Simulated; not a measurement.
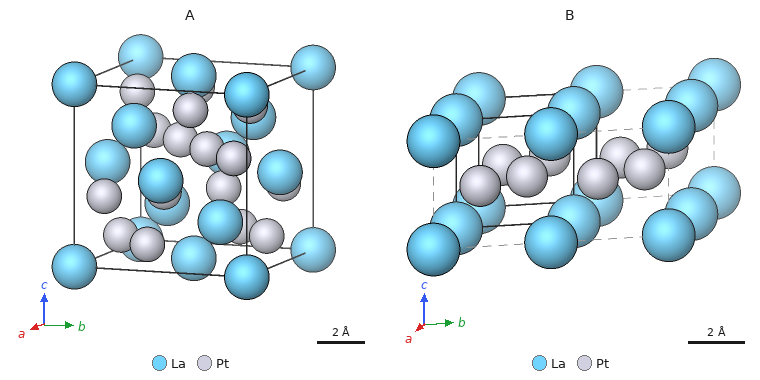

Two structures of LaPt2, each relaxed to rest (conventional cells in solid outline, small ones repeated, not to one scale). Method: DFT PBE, scalar-relativistic, plane waves, PAW, without spin polarisation.

> Describe A and B.

A: cubic Laves phase (C15, MgCu₂ type), Fd-3m. B: AlB₂ type, P6/mmm.

> Compare their energies: which is lower?

A is lower, by 90 meV/atom at this level of theory (energies at zero smearing). Volumes: A 20.2, B 23.3 Å³/atom.

One or both may be structure types tried for this composition rather than known phases.

Cost: of two timed runs behind this (PBE cell relaxation), the shorter took 32 s of wall time and the longer 43 s, on one thread of Intel Xeon 6975P-C (Granite Rapids). Shared hosts; development build.
